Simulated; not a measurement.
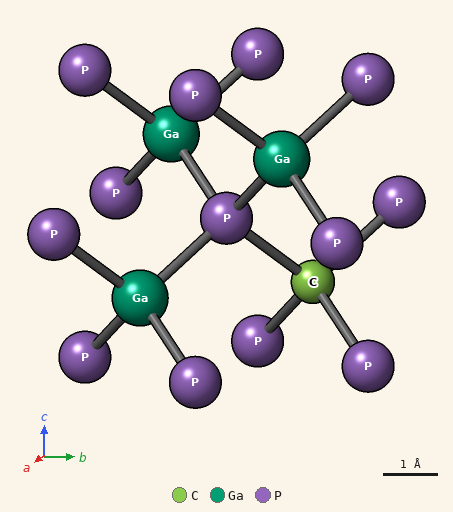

A defect cell of composition Ga15P16C, before the relaxation. Style: ball-and-stick. Shown: the atoms within 4.2 Å of the atom that moves most (axes of the conventional cell (2 times the calculation's cell) (origin shifted)), slightly off an axis. Lengths and directions refer to the drawn axes.

The calculation used DFT PBEsol, scalar-relativistic, plane waves, PAW.

Input file:
```yaml
crystal:
  lattice:
    - [-5.4384489115, 5.4384489115, -5.4384489115]
    - [-5.4384489115, -5.4384489115, 5.4384489115]
    - [5.4384489115, 5.4384489115, 5.4384489115]
  atoms:
    - { symbol: C, position: [0.25, 0.25, 0.5], spin: 0.2 }
    - { symbol: Ga, position: [0.0, 0.5, 0.5] }
    - { symbol: Ga, position: [0.0, 0.25, 0.75] }
    - { symbol: Ga, position: [0.75, 0.75, 0.5] }
    - { symbol: Ga, position: [0.75, 0.5, 0.75] }
    - { symbol: Ga, position: [0.75, 0.25, 0.0] }
    - { symbol: Ga, position: [0.5, 0.0, 0.5] }
    - { symbol: Ga, position: [0.5, 0.75, 0.75] }
    - { symbol: Ga, position: [0.5, 0.5, 0.0] }
    - { symbol: Ga, position: [0.5, 0.25, 0.25] }
    - { symbol: Ga, position: [0.25, 0.0, 0.75] }
    - { symbol: Ga, position: [0.25, 0.75, 0.0] }
    - { symbol: Ga, position: [0.25, 0.5, 0.25] }
    - { symbol: Ga, position: [0.0, 0.0, 0.0] }
    - { symbol: Ga, position: [0.0, 0.75, 0.25] }
    - { symbol: Ga, position: [0.75, 0.0, 0.25] }
    - { symbol: P, position: [0.0, 0.0, 0.25], spin: 0.2 }
    - { symbol: P, position: [0.75, 0.25, 0.25] }
    - { symbol: P, position: [0.75, 0.0, 0.5] }
    - { symbol: P, position: [0.5, 0.5, 0.25] }
    - { symbol: P, position: [0.5, 0.25, 0.5], spin: 0.2 }
    - { symbol: P, position: [0.5, 0.0, 0.75] }
    - { symbol: P, position: [0.25, 0.75, 0.25] }
    - { symbol: P, position: [0.25, 0.5, 0.5], spin: 0.2 }
    - { symbol: P, position: [0.25, 0.25, 0.75], spin: 0.2 }
    - { symbol: P, position: [0.25, 0.0, 0.0] }
    - { symbol: P, position: [0.0, 0.75, 0.5] }
    - { symbol: P, position: [0.0, 0.5, 0.75] }
    - { symbol: P, position: [0.0, 0.25, 0.0] }
    - { symbol: P, position: [0.75, 0.75, 0.75] }
    - { symbol: P, position: [0.75, 0.5, 0.0] }
    - { symbol: P, position: [0.5, 0.75, 0.0] }
  host:
    lattice:
      - [0.0, 2.7192244558, 2.7192244558]
      - [2.7192244558, 0.0, 2.7192244558]
      - [2.7192244558, 2.7192244558, 0.0]
    atoms:
      - { symbol: Ga, position: [0.0, 0.0, 0.0] }
      - { symbol: P, position: [0.25, 0.25, 0.25] }
basis:
  ecutwfc: 420
  xc_grid: 2
kpoints:
  mp_grid: { grid: [2, 2, 2], shift: [0.5, 0.5, 0.5] }
hamiltonian:
  xc: pbesol
scf:
  occupations: { method: gaussian, width: 0.02 }
  lower_state_search: "off"
output:
  forces: true
  stress: false
  eigenvalues: true
  populations: true
  charged_corrections:
    defect_position: [0.25, 0.25, 0.5]
    epsilon: [[12.621, 0.0, 0.0], [0.0, 12.621, 0.0], [0.0, 0.0, 12.621]]
  write_density: true
  write_potential: true
  elf: true
  volumetric_format: npy
magnetization:
  spin_polarized: true
relax:
  adjacent_minimum: "off"
  f_tol: 0.03
  max_steps: 40
```

Command:
```bash
dft run input.yaml --threads 8 --pin off --max-ram 16384MiB --backend cpu --events-out ev --progress --plain --runs-dir out
```

What does the optimiser find from here?

Answer. Over 3 accepted moves (4 points after the start) the energy falls by 1.467 eV per cell of the calculation. The largest force component goes from 0.99 to 0.019 eV/Å. 1 step only repeated the SCF at the same geometry. The largest moves, 0.35 Å, are those of P17, P21, P24 and P25. P24 goes along [−1 1 −1]. By element the largest moves are P 0.35 Å, Ga 0.10 Å. C stays in place. The lattice vectors keep their values. Some distances before and after: C1–P17 2.355 → 2.010 Å, Ga13–P24 2.355 → 2.426 Å, Ga13–P23 2.355 → 2.396 Å, Ga13–P20 2.355 → 2.351 Å. Bond angles that change, for instance: Ga2–P24–Ga8 109.5° → 103.0°, P24–Ga2–P27 109.5° → 115.6°, P18–Ga2–P27 109.5° → 106.7°.

Step by step:

| step | E − E(0), meV/atom | largest force component, eV/Å | note |
| --- | --- | --- | --- |
| 0 | 0.00 | 0.9884 |  |
| 1 | -34.69 | 0.5676 |  |
| 2 | -44.74 | 0.2290 |  |
| 3 | -45.83 | 0.0190 |  |
| 4 | -45.83 | 0.0190 | same geometry, SCF repeated |

After the run, drawn alike:

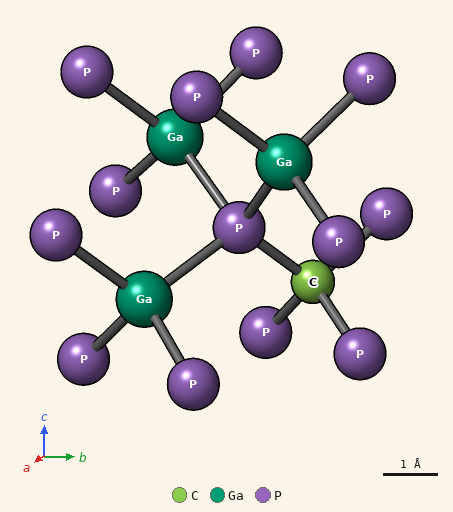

The PBEsol relaxation behind this (32 atoms in its input) needed 56 s of wall time on 8 threads of AMD EPYC 7B13 (Zen 3), with a peak memory of 2.4 GiB. The machine was shared with other jobs. The program was a development build.
